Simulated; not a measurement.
## AlN: a failed or faulty run and its cure

System: AlN (Cm, 12 atoms in the cell, total charge −4).
Method of the first run: DFT, PBE, plane waves, PAW, no spin polarisation.

The structure derives from a Materials Project entry. Some settings of this run were made unusual or wrong on purpose. Text and figures count atoms from 1; the logs count them from 0 in places.

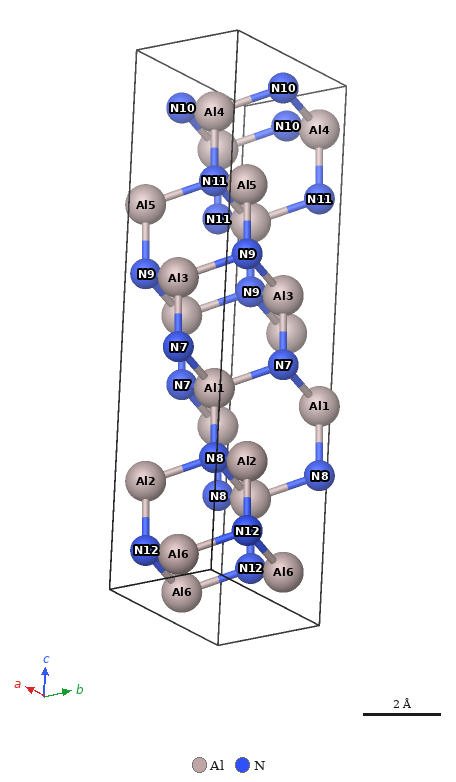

The structure as given in the input (ball-and-stick view of the cell 2 times as large as that of the calculation, set on its symmetry axes, seen at an oblique angle; atoms are numbered from 1 in the order of the input). An atom can appear more than once, as a periodic image. Near neighbours in the periodic cell (some may lie outside the picture): Al has 4 N at 1.91 to 2.34 Å; N has 4 Al at 1.91 to 2.34 Å.

### The input, the first run
```yaml
crystal:
  lattice:
    - [2.2015871003, -2.2015871003, 0.0]
    - [2.2015871003, 0.0, -2.2015871003]
    - [9.9071419513, 8.2559516261, 8.2559516261]
  atoms:
    - { symbol: Al, position: [0.90105, -0.09895, 0.3958] }
    - { symbol: Al, position: [0.27605, 0.27605, 0.2291333333] }
    - { symbol: Al, position: [0.52605, 0.52605, 0.5624666667] }
    - { symbol: Al, position: [0.77605, 0.77605, 0.8958] }
    - { symbol: Al, position: [0.15105, 0.15105, 0.7291333333] }
    - { symbol: Al, position: [0.65105, 0.65105, 0.0624666667] }
    - { symbol: "N", position: [0.5573, 0.5573, 0.4374666667] }
    - { symbol: "N", position: [0.9323, -0.0677, 0.2708] }
    - { symbol: "N", position: [0.1823, 0.1823, 0.6041333333] }
    - { symbol: "N", position: [0.4323, 0.4323, 0.9374666667] }
    - { symbol: "N", position: [-0.1927, -0.1927, 0.7708] }
    - { symbol: "N", position: [0.3073, 0.3073, 0.1041333333] }
basis:
  ecutwfc: 420
kpoints:
  mp_grid: { grid: [8, 8, 2] }
hamiltonian:
  xc: pbe
scf:
  occupations: { method: gaussian, width: 0.05 }
  max_iter: 80
output:
  forces: true
  eigenvalues: true
  stress: true
total_charge: -4
```

Command:
```bash
dft run input.yaml --threads 2 --pin off --max-ram 5120MiB --backend cpu --events-out ev --progress --plain --runs-dir out
```

Hardware: 2 threads of Arm Neoverse V2, 24 GiB of memory available, shared host.

### Output, shortened to warnings, some set-up lines, iterations and results (the first run)
```
Basis set: ecut = 420 eV, 2483 PW (Γ), exchange–correlation on 48×48×216 points (8 copies of the dense FFT grid, shifted against one another)
Symmetry: 2 space group operations
k-points: 42 of 128 (time reversal used)
Initial density: superposition of atomic densities (neutral atoms scaled as one to the charged cell's electrons: chi_scale 0, normalization atom), corrected by the library's trained network
[...]
SCF iter   1: F=—  HF=-5506.197080 eV  |F-HF|=—  |Δ(HF+E_count)|=         —  Δρ=1.36e-1  dr2=3.38e1  ethr=1.77e-3  ⟨swp⟩=7.8  Hψ=8733  notcnv=0  defer=44
SCF iter   2: F=—  HF=-5498.556712 eV  |F-HF|=—  |Δ(HF+E_count)|=    7.64e0  Δρ=3.33e-2  dr2=4.44e0  ethr=1.77e-3  ⟨swp⟩=3.9  Hψ=4087  notcnv=0  defer=243
SCF iter   3: F=—  HF=-5498.155274 eV  |F-HF|=—  |Δ(HF+E_count)|=   4.01e-1  Δρ=1.73e-2  dr2=4.95e-1  ethr=1.77e-3  ⟨swp⟩=2.5  Hψ=2860  notcnv=0  defer=236
SCF iter   4: F=—  HF=-5498.093575 eV  |F-HF|=—  |Δ(HF+E_count)|=   6.17e-2  Δρ=6.79e-3  dr2=1.82e-1  ethr=9.52e-4  ⟨swp⟩=2.0  Hψ=1701  notcnv=0  defer=233
SCF iter   5: F=—  HF=-5498.079642 eV  |F-HF|=—  |Δ(HF+E_count)|=   1.39e-2  Δρ=2.77e-3  dr2=2.52e-2  ethr=3.50e-4  ⟨swp⟩=2.1  Hψ=1691  notcnv=0  defer=231
SCF iter   6: F=—  HF=-5498.078035 eV  |F-HF|=—  |Δ(HF+E_count)|=   1.61e-3  Δρ=6.36e-4  dr2=1.31e-3  ethr=4.85e-5  ⟨swp⟩=1.5  Hψ=1934  notcnv=0  defer=223
SCF iter   7: F=—  HF=-5498.077929 eV  |F-HF|=—  |Δ(HF+E_count)|=   1.05e-4  Δρ=2.03e-4  dr2=2.38e-4  ethr=2.52e-6  ⟨swp⟩=1.9  Hψ=2105  notcnv=0  defer=223
SCF iter   8: F=—  HF=-5498.077922 eV  |F-HF|=—  |Δ(HF+E_count)|=   7.29e-6  Δρ=1.18e-4  dr2=5.78e-5  ethr=4.58e-7  ⟨swp⟩=1.6  Hψ=1806  notcnv=0  defer=223
SCF iter   9: F=—  HF=-5498.077652 eV  |F-HF|=—  |Δ(HF+E_count)|=   2.70e-4  Δρ=2.78e-5  dr2=4.59e-6  ethr=1.11e-7  ⟨swp⟩=1.9  Hψ=2202  notcnv=0  defer=223
SCF iter  10: F=—  HF=-5498.077652 eV  |F-HF|=—  |Δ(HF+E_count)|=   4.53e-8  Δρ=8.78e-6  dr2=1.82e-7  ethr=8.82e-9  ⟨swp⟩=1.0  Hψ=1374  notcnv=0  defer=223
SCF iter  11: F=—  HF=-5498.077652 eV  |F-HF|=—  |Δ(HF+E_count)|=   7.24e-9  Δρ=6.11e-6  dr2=1.12e-7  ethr=1.92e-10  ⟨swp⟩=15.4  Hψ=8658  notcnv=0
SCF iter  12: F=-5498.077652 eV  HF=-5498.077652 eV  |F-HF|=1.12e-9  |Δ(HF+E_count)|=   1.08e-8  Δρ=9.37e-7  dr2=1.79e-9  ethr=1.92e-10  ⟨swp⟩=3.1  Hψ=3968  notcnv=0
SCF 1 converged in 12 iterations: F = -5498.077652 eV  dr2 = 1.79e-9
SCF converged after 12 iterations
Free energy (F): -5498.077652 eV
Harris-Foulkes:  -5498.077652 eV  (|F-HF|=1.12e-9)
Internal energy: -5498.069390 eV  (E = F + TS)
E sigma→0 (E₀):  -5498.073521 eV
Entropy (-TS):   -0.008262 eV (-0.689 meV/atom)
Fermi energy:    11.926498 eV
--- Per-component energies (eV) ---
  E_band       = 114.267607
  E_kinetic    = 1019.374858
  E_local      = -1329.257241  (includes V_loc(G=0)·N_el)
  E_nonlocal   = 344.175324
  E_hartree    = 460.708605
  E_xc         = -649.712947
  E_vxc        = -698.286876  (∫ρ·V_xc dr)
  E_paw        = -3574.500957  (= ΣΔE_a)
  E_vpaw       = -143.157007  (= ΣTr[D̂ρ^β])
  E_aug_tail   = 0.000585  (compensation charges beyond the density's cutoff)
  E_ewald      = -1768.857618
  E_smearing   = -0.008262  (= −TS)
  E_closure    = 0.000000  (closes the sum)
  E_deformation_potential = -67.238269  (in the stress; not in F)
  Σ components = -5498.077652   (vs F -5498.077652, Δ=0.00e0)
--- Forces (eV/Å), atoms counted from 1 ---
  atom   1  Al     0.01694648     0.01693780     0.01693780
  atom   2  Al    -0.15587044    -0.13022874    -0.13022874
  atom   3  Al    -0.05895292    -0.05668993    -0.05668993
  atom   4  Al     0.39652023     0.15995964     0.15995964
  atom   5  Al    -0.09202677    -0.10790723    -0.10790723
  atom   6  Al    -0.18580985     0.43270099     0.43270099
  atom   7  N     -0.02327936    -0.04627931    -0.04627931
  atom   8  N      0.14057488     0.14704855     0.14704855
  atom   9  N      0.09125459     0.11465346     0.11465346
  atom  10  N     -1.10020066    -1.43712731    -1.43712731
  atom  11  N     -0.11455356    -0.22000038    -0.22000038
  atom  12  N      1.08541442     1.12695107     1.12695107
  max |Σ_I F_I| component: 1.86e-5 eV/Å
--- Stress (GPa, compression-positive) ---
      -19.333560       2.682512       2.682512
        2.682515     -15.131948       2.521349
        2.682515       2.521349     -15.131948
  P = ⅓ Tr σ = -16.5325 GPa (-165.325 kbar)
```

**Diagnose this run and give a change of the input that cures it.**

This input holds a deliberate fault: a charge that the system can't hold (`total_charge`). So large a charge makes the cell unphysical, and its energy depends on the uniform background. The run converged all the same; its numbers are those of the faulty input and shouldn't be used. The cell is charged and computed with a neutralising background, so its energy and pressure depend on the cell and aren't those of a real crystal.

A run of the same system that converges differs from this input as follows (lines with − go, lines with + come):
```diff
-  max_iter: 80
-total_charge: -4
```

### Output, shortened to warnings, some set-up lines, iterations and results (the second run)
```
Basis set: ecut = 420 eV, 2483 PW (Γ), exchange–correlation on 48×48×216 points (8 copies of the dense FFT grid, shifted against one another)
Symmetry: 2 space group operations
k-points: 42 of 128 (time reversal used)
Initial density: superposition of atomic densities (neutral atoms: chi_scale 0, normalization atom), corrected by the library's trained network
[...]
SCF iter   1: F=—  HF=-5543.470214 eV  |F-HF|=—  |Δ(HF+E_count)|=         —  Δρ=2.38e-3  dr2=1.88e-2  ethr=1.77e-3  ⟨swp⟩=7.5  Hψ=8093  notcnv=0  defer=82
SCF iter   2: F=—  HF=-5543.467377 eV  |F-HF|=—  |Δ(HF+E_count)|=   2.84e-3  Δρ=1.10e-3  dr2=5.21e-3  ethr=3.93e-5  ⟨swp⟩=1.2  Hψ=1946  notcnv=0  defer=146
SCF iter   3: F=—  HF=-5543.466661 eV  |F-HF|=—  |Δ(HF+E_count)|=   7.16e-4  Δρ=4.08e-4  dr2=7.77e-4  ethr=1.08e-5  ⟨swp⟩=2.9  Hψ=2014  notcnv=0  defer=38
SCF iter   4: F=—  HF=-5543.466484 eV  |F-HF|=—  |Δ(HF+E_count)|=   1.77e-4  Δρ=1.69e-4  dr2=8.36e-5  ethr=1.62e-6  ⟨swp⟩=2.1  Hψ=1925  notcnv=0  defer=38
SCF iter   5: F=—  HF=-5543.466271 eV  |F-HF|=—  |Δ(HF+E_count)|=   2.13e-4  Δρ=4.19e-5  dr2=5.05e-6  ethr=1.74e-7  ⟨swp⟩=2.2  Hψ=1942  notcnv=0  defer=44
SCF iter   6: F=—  HF=-5543.466270 eV  |F-HF|=—  |Δ(HF+E_count)|=   8.65e-7  Δρ=1.70e-5  dr2=3.93e-7  ethr=1.05e-8  ⟨swp⟩=2.1  Hψ=1935  notcnv=0  defer=44
SCF iter   7: F=-5543.466270 eV  HF=-5543.466270 eV  |F-HF|=9.97e-9  |Δ(HF+E_count)|=   6.70e-8  Δρ=4.49e-6  dr2=2.47e-8  ethr=2.08e-10  ⟨swp⟩=11.1  Hψ=6139  notcnv=0
SCF 1 converged in 7 iterations: F = -5543.466270 eV  dr2 = 2.47e-8
SCF converged after 7 iterations
Free energy (F): -5543.466270 eV
Harris-Foulkes:  -5543.466270 eV  (|F-HF|=9.97e-9)
Internal energy: -5543.466270 eV  (E = F + TS)
E sigma→0 (E₀):  -5543.466270 eV
Fermi energy:    8.523548 eV
--- Per-component energies (eV) ---
  E_band       = 86.108981
  E_kinetic    = 948.758706
  E_local      = -1342.218700  (includes V_loc(G=0)·N_el)
  E_nonlocal   = 331.884990
  E_hartree    = 465.332287
  E_xc         = -608.641121
  E_vxc        = -644.698194  (∫ρ·V_xc dr)
  E_paw        = -3569.725396  (= ΣΔE_a)
  E_vpaw       = -138.282983  (= ΣTr[D̂ρ^β])
  E_aug_tail   = 0.000582  (compensation charges beyond the density's cutoff)
  E_ewald      = -1768.857618
  E_smearing   = -0.000000  (= −TS)
  E_closure    = -0.000000  (closes the sum)
  Σ components = -5543.466270   (vs F -5543.466270, Δ=0.00e0)
--- Forces (eV/Å), atoms counted from 1 ---
  atom   1  Al     0.03144662     0.03593349     0.03593349
  atom   2  Al     0.08533861     0.17373547     0.17373547
  atom   3  Al     0.03538369     0.03624947     0.03624947
  atom   4  Al    -0.64558261    -0.97018410    -0.97018410
  atom   5  Al     0.03664949     0.04998730     0.04998730
  atom   6  Al    -0.52746138     0.64863938     0.64863938
  atom   7  N     -0.03543502    -0.03381670    -0.03381670
  atom   8  N     -0.03741912    -0.01963955    -0.01963955
  atom   9  N     -0.03183014    -0.03796933    -0.03796933
  atom  10  N      0.96750217    -0.57880010    -0.57880010
  atom  11  N     -0.02546358    -0.07800401    -0.07800401
  atom  12  N      0.14690783     0.77389451     0.77389451
  max |Σ_I F_I| component: 3.66e-5 eV/Å
--- Stress (GPa, compression-positive) ---
       -5.105489       2.581507       2.581507
        2.581505       2.419746       5.254240
        2.581505       5.254240       2.419746
  P = ⅓ Tr σ = -0.0887 GPa (-0.887 kbar)
```

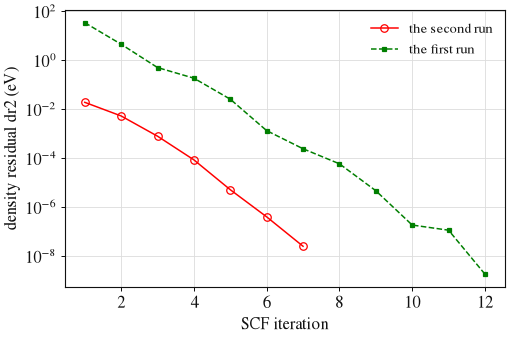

Convergence of the two runs: density residual dr2 against the SCF iteration. The second run takes 7 iterations in all, and the first run takes 12.

### The two runs side by side

| quantity | the first run | the second run |
| --- | --- | --- |
| outcome | converged | converged |
| free energy per atom (eV) | −458.1731 | −461.9555 |
| energy per atom, smearing taken to zero (eV) | −458.1728 | −461.9555 |
| gap on the mesh (eV) | 0.00 | 2.58 |
| pressure (GPa) | −16.53 | −0.09 |
| largest force (eV/Å) | 2.311 | 1.516 |
| SCF iterations | 12 | 7 |
| irreducible k-points | 42 | 42 |
| plane waves at Γ | 2483 | 2483 |
| wall time (shared host) | 12 s | 7 s |

The total energies belong to different systems, so their difference says nothing on which is more stable or more accurate. A gap of 2.58 eV opens on the mesh, where the first run has none. The pressure goes from −16.53 to −0.09 GPa. The largest force goes from 2.311 to 1.516 eV/Å. A charged cell is computed with a uniform neutralising background, so its energy and pressure depend on the cell and aren't those of a real crystal. The SCF takes 7 iterations against 12. On the same kind of shared host the second run took about 0.61 times as long.
